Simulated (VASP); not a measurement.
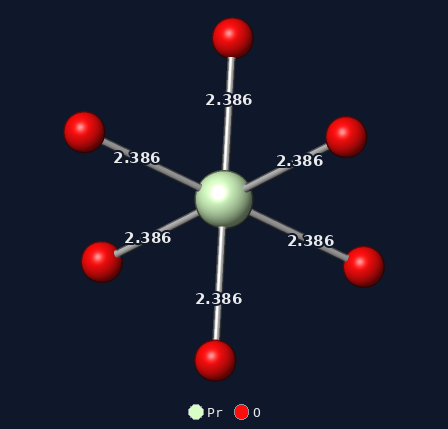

The surroundings of site Pr1 (at 0.667, 0.333, 0.833) in PrCuO2 (R-3m), with bond lengths in Å.

Source of the atomic positions: an entry of the Crystallography Open Database, as set up for an electronic-structure calculation.

```xyz
12
Lattice="3.7500 0.0000 0.0000 -1.8750 3.2476 0.0000 0.0000 0.0000 17.0900" Properties=species:S:1:pos:R:3 pbc="T T T"
Pr    1.8750    1.0825   14.2417
Cu    0.0000    0.0000    0.0000
O     0.0000    0.0000   15.2443
O     0.0000    2.1651   13.2391
Pr    0.0000    2.1651    2.8483
Cu    1.8750    1.0825    5.6967
O     1.8750    1.0825    3.8509
O     0.0000    0.0000    1.8457
Pr    0.0000    0.0000    8.5450
Cu    0.0000    2.1651   11.3933
O     0.0000    2.1651    9.5476
O     1.8750    1.0825    7.5424
```

Bond valence s = exp((R0 − d)/b), R0 fitted to published crystal structures with b = 0.37 Å; R0 in Å: Pr3+–O 2.115; Pr4+–O 2.095.

Q: Which oxidation state of Pr do these bonds support?

A: With the Pr3+ parameters the computed sum is 6 × 0.481 = 2.88. With the Pr4+ parameters the computed sum is 6 × 0.455 = 2.73. The sum matches its own assumption best for Pr3+, which also balances the formula's charge.

Further R0 (Å): Cu+–O 1.566.

Q: And over the whole structure?

A:
```tsv
site	x, y, z	formal valence	bond-valence sum	difference
Pr1	0.667, 0.333, 0.833	+3	2.90	-0.10
Cu1	0.000, 0.000, 0.000	+1	0.95	-0.05
O1	0.000, 0.000, 0.892	−2	1.92	-0.08
```

These sums include all anions within 5 Å. The global instability index (root mean square of the differences over all atoms) is 0.08 v.u.: little strain. The cell was not relaxed for this table, and a volume that is off by a few per cent shifts all sums together.

Run time: the PBE single point behind this (4 atoms in its input) needed 13 min on one MPI rank of AMD EPYC 9R45 (Zen 5). Launch command: `mpirun -np 1 vasp_std > vasp.out`. The host was shared, so the time is rough.
